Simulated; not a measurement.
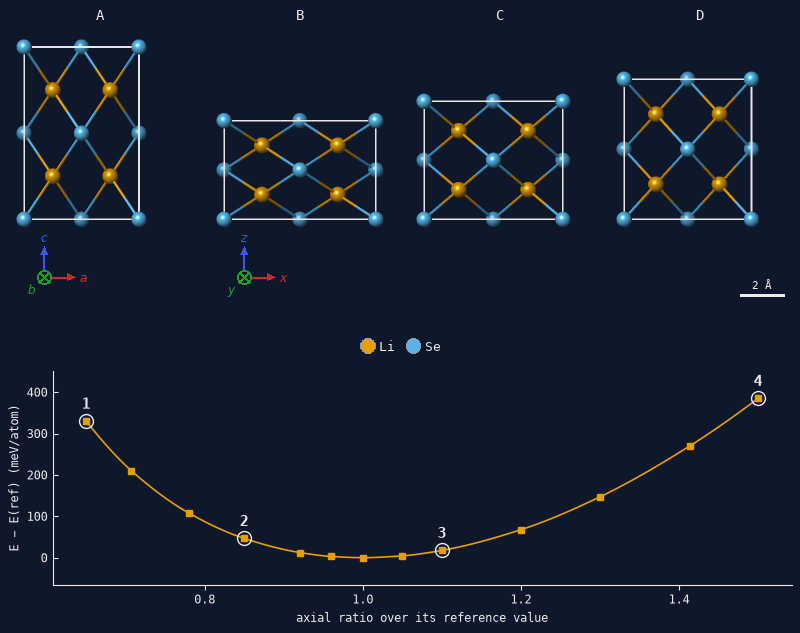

Crystalline Li₂Se (Fm-3m): the ratio of the cell's length along z to its lengths across, counted as 1 for the reference, is changed at fixed volume (a tetragonal or Bain path), with the atoms kept at their fractional coordinates. x, y and z are the Cartesian axes of the input. The frames are shuffled; the numbered points of the plot belong to them. Style: ball-and-stick. Shown: the conventional cell (4 times the calculation's cell), along the b axis. Lengths and directions refer to the drawn axes.

Level of theory: DFT PBE, scalar-relativistic, plane waves, PAW. Set-up: plane-wave cutoff 420 eV; k-point mesh 8 × 8 × 8; occupations gaussian; smearing width 0.05 eV; no spin polarisation. Energies (free energies at the smearing named) are counted from the cell as listed in its source, which wasn't relaxed.

> Which frame belongs to which numbered point?

Point 1 is frame B (the relative ratio 0.65, 330 meV/atom); 2 is frame C (the relative ratio 0.85, 47 meV/atom); 3 is frame D (the relative ratio 1.10, 18 meV/atom); 4 is frame A (the relative ratio 1.50, 385 meV/atom). Of the computed points the lowest is at the relative ratio 1.00, 0 meV/atom. The end points stand at 330 meV/atom (0.65) and 385 meV/atom (1.50). The distortion takes the space group from Fm-3m to I4/mmm. At the relative ratio 1.50 the cell of the drawing goes a 6.005 → 5.246 Å, b 6.005 → 5.246 Å, c 6.005 → 7.869 Å.

Cost: 13 of the runs behind this (PBE single point; inputs of 3 atoms) took 1.9 to 3.6 s of wall time each (median 2.6 s), on one thread of Arm Neoverse V1. Launch command: `dft run input.yaml --threads 1 --pin off --max-ram 2560MiB --backend cpu --events-out ev --progress --plain --runs-dir out`. The hosts were shared with other jobs. The program was a development build.
